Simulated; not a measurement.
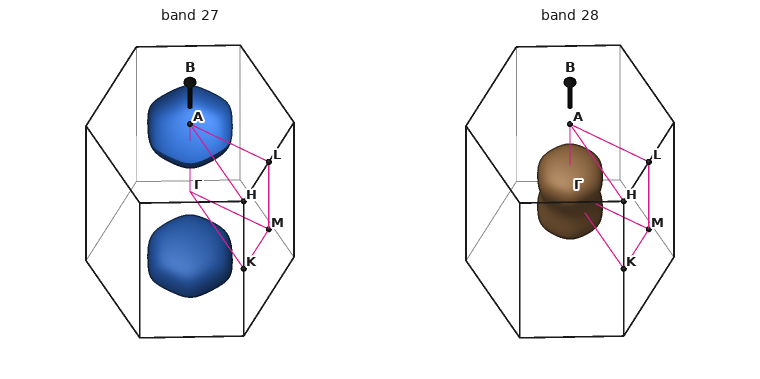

Bands of TiO (space group P-62m, No. 189) with a closed pocket at the Fermi level (other bands may have more); the arrow B points along [001]. Each panel holds one band. The brighter face of a sheet looks towards empty states. Conventional cell: a = 4.99 Å, b = 4.99 Å, c = 2.87 Å, α = 90.00°, β = 90.00°, γ = 120.00°.

The calculation used DFT PBE, scalar-relativistic, plane waves, PAW; levels and slopes on a dense k mesh at the converged density. No spin polarisation. The levels come from a k mesh of 24×24×36 points. Cell and positions as given, without relaxation. The cell comes from a database of computed structures, not from a measurement.

**Estimate the largest cross-section normal to [001], and the quantum-oscillation frequency for a field along [001], of the pocket of band 27 at A and the pocket of band 28 at Γ.**

The hole pocket of band 27 at A: about 0.40 Å⁻², so F = ħA/2πe ≈ 4.2 kT; it holds 0.080 holes per cell. The electron pocket of band 28 at Γ: about 0.22 Å⁻², so F = ħA/2πe ≈ 2.4 kT; it holds 0.080 electrons per cell.

No Hubbard term was used and no spin, so a compound that is really a magnetic or Mott insulator can come out metallic. A magnetic state wasn't tried and may lie lower. Necks and pockets thinner than about two mesh steps aren't resolved, so separate pockets may in truth be joined.

The run behind this (6 atoms in its input) took 58 s of wall time on 2 threads of Intel Xeon 6975P-C (Granite Rapids), with a peak memory of 1.3 GiB. Command: `dft run input.yaml --threads 2 --pin off --max-ram 5120MiB --backend cpu --events-out ev --progress --plain --runs-dir out`. The host was shared with other jobs. The program was a development build.
